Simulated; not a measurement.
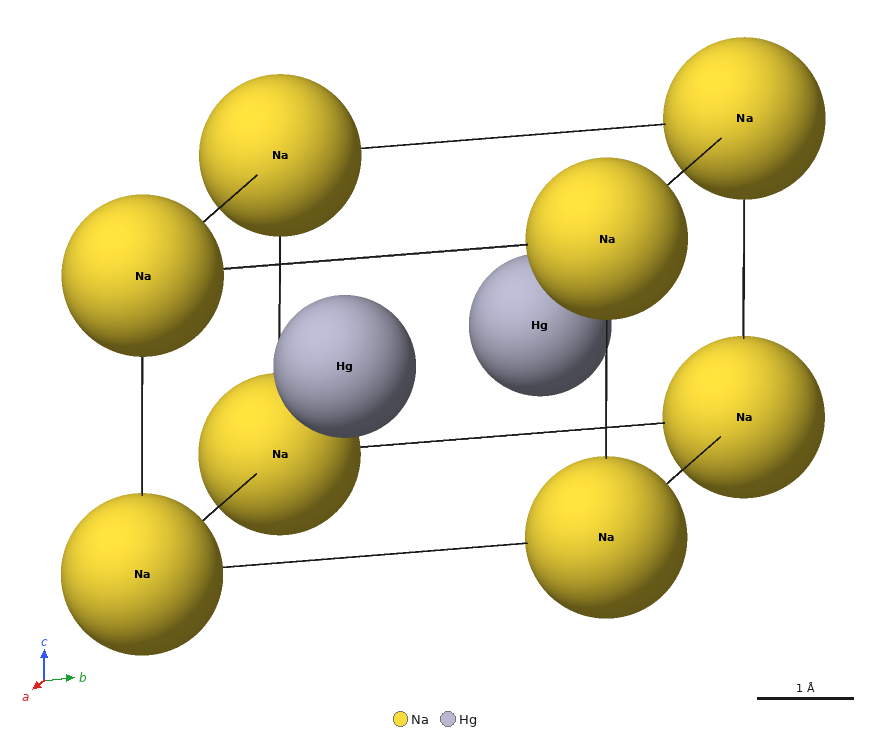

We look at a spheres-only model of the crystal slightly off an axis. Lines trace the edges of the unit cell.

The cell is given by a = 5.01 Å, b = 4.98 Å, c = 3.23 Å, α = 88.79°, β = 90.42°, γ = 120.05°.

### What is the formula unit?

NaHg2. The cell holds 1 Na, 2 Hg, counting shared atoms by their share.

### What is the undistorted parent?

It is a distorted form of a primitive hexagonal structure, space group P6/mmm (No. 191) within 0.25 Å: AlB₂ type.

It derives from a structure as deposited in the Crystallography Open Database. The cell was then strained or its atoms displaced on purpose. It was the input of a calculation with the program.

Timing: the PBE single point behind this (3 atoms in its input) took 2.8 min on one thread (processor not recorded). The program was a development build.
